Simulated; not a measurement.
System: Zr4H5CS8N (slab).

Input file:

```
crystal:
  lattice:
    - [7.2700394428, 0.0, 0.0]
    - [-3.6350197214, 6.296038844, 0.0]
    - [0.0, 0.0, 23.202808756]
  atoms:
    - { symbol: S, position: [0.3333333333, 0.1666666667, 0.344785844] }
    - { symbol: S, position: [0.3333333333, 0.6666666667, 0.344785844] }
    - { symbol: S, position: [0.8333333333, 0.1666666667, 0.344785844] }
    - { symbol: S, position: [0.8333333333, 0.6666666667, 0.344785844] }
    - { symbol: Zr, position: [0.0, 0.0, 0.4078811245] }
    - { symbol: Zr, position: [0.0, 0.5, 0.4078811245] }
    - { symbol: Zr, position: [0.5, 0.0, 0.4078811245] }
    - { symbol: Zr, position: [0.5, 0.5, 0.4078811245] }
    - { symbol: S, position: [0.1666666667, 0.3333333333, 0.4709770762] }
    - { symbol: S, position: [0.1666666667, 0.8333333333, 0.4709770762] }
    - { symbol: S, position: [0.6666666667, 0.3333333333, 0.4709770762] }
    - { symbol: S, position: [0.6666666667, 0.8333333333, 0.4709770762] }
    - { symbol: C, position: [0.3610866477, 0.4431422685, 0.6447922398] }
    - { symbol: "N", position: [0.2282220841, 0.4663593398, 0.6017845156] }
    - { symbol: H, position: [0.262428346, 0.300498224, 0.6716122686] }
    - { symbol: H, position: [0.4343481445, 0.585143826, 0.6731681148] }
    - { symbol: H, position: [0.4885961248, 0.4258382984, 0.6234801648] }
    - { symbol: H, position: [0.1666666667, 0.3333333333, 0.5748438117] }
    - { symbol: H, position: [0.3265575799, 0.5980809782, 0.5762919122] }
basis:
  ecutwfc: 420
kpoints:
  mp_grid: { grid: [3, 3, 1] }
hamiltonian:
  xc: pbe
  dispersion: d3bj
scf:
  occupations: { method: gaussian, width: 0.05 }
output:
  forces: true
  eigenvalues: true
  write_density: true
  write_potential: true
  elf: true
  volumetric_format: npy
relax:
  adjacent_minimum: "off"
  f_tol: 0.04
  max_steps: 100
  constraints: [{ sites: [0, 1, 2, 3] }]
efield:
  axis: 3
  dipole_correction: true
  ramp_width: 0.04
```

Launched as:

```sh
dft run input.yaml --threads 2 --pin off --max-ram 6144MiB --backend cpu --events-out ev --progress --plain --runs-dir out
```

The fields are those of the relaxed geometry.

Theory: DFT PBE+D3(BJ), scalar-relativistic, plane waves, PAW.

> What will maps of the valence pseudo-density and electron localisation function show?

C–H (1.11 Å): the density is about 1.9 e/Å³ at the midpoint; the ELF climbs to about 1 towards the hydrogen, as it does in any bond to H; an ordinary covalent bond to hydrogen.
C–N (1.46 Å): ρ at the midpoint is about 1.9 e/Å³; the ELF peaks at about 0.90 between the atoms; localised, covalent bonding.
Zr–S (2.56 Å): ρ at the midpoint is about 0.44 e/Å³; the ELF peaks at about 0.85 in the valence shell of S, 0.8 Å from its nucleus, and is about 0.40 at the midpoint.

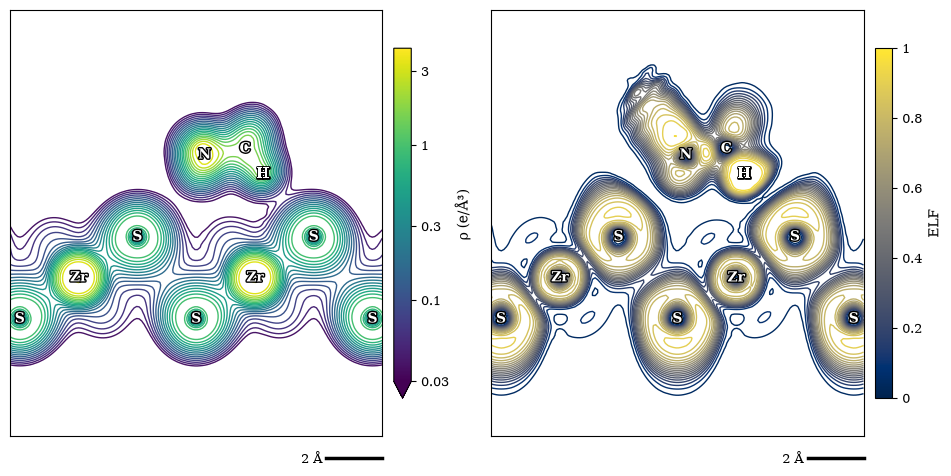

Computed valence pseudo-density and electron localisation function on the (110) plane of the calculation cell, a cut from vacuum to vacuum, in this order. 

In a PAW calculation such maps are meaningful between the atoms, not at the nuclei.

Cost: the PBE+D3(BJ) relaxation behind this (19 atoms in its input) took 7.5 min of wall time on 2 threads of Arm Neoverse V1, with a peak memory of 1.5 GiB. The host was shared with other jobs. The program was a development build.
